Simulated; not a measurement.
Read the following structure.

```
Al V
1.0
     9.04779    0.00000    0.00000
     0.00000    3.74142    0.00000
    -1.54715    0.00000    3.40655
Al V
6 2
Direct
  0.00000 0.50000 0.50000
  0.75000 0.50000 0.75000
  0.75000 0.00000 0.19654
  0.50000 0.00000 0.50000
  0.25000 0.00000 0.75000
  0.25000 0.50000 0.19654
  0.00000 0.00000 0.00000
  0.50000 0.50000 0.00000
```

Q: Give a crystallographic description of this input.

A: The stoichiometry is Al3V. Symmetry: Cm (No. 8), base-centred monoclinic lattice. One cell contains 6 Al, 2 V, 8 atoms in all.

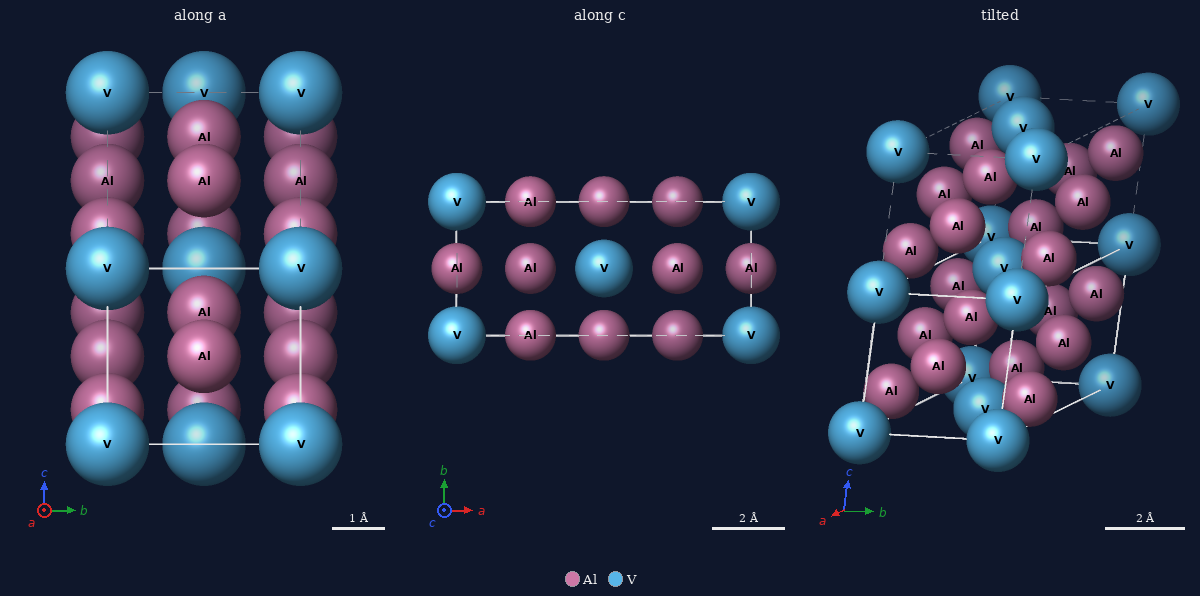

An orthographic spheres-only view of the structure, along the a axis, along the c axis and slightly off an axis. Shown are 1×1×2 repeats of the conventional unit cell, one of them outlined in solid lines. Colours: aluminium pink, vanadium blue.

The initial geometry was a structure listed in the Materials Project. Earlier steps of the study may have refined or changed the cell and positions. It was run through an electronic-structure code as a DFT input.

At this level of theory the cell isn't at rest (compressed, at 4 GPa and force components up to 1.9 eV/Å), so its distances can differ from those at equilibrium, the more so the softer the solid.

Cost: the PBE single point behind this (4 atoms in its input) took 13 s of wall time on one thread of Arm Neoverse N1. Command: `dft run input.yaml --threads 1 --pin off --max-ram 1331MiB --backend cpu --events-out ev --progress --plain --runs-dir out`. The host was shared, and the program was a development build.
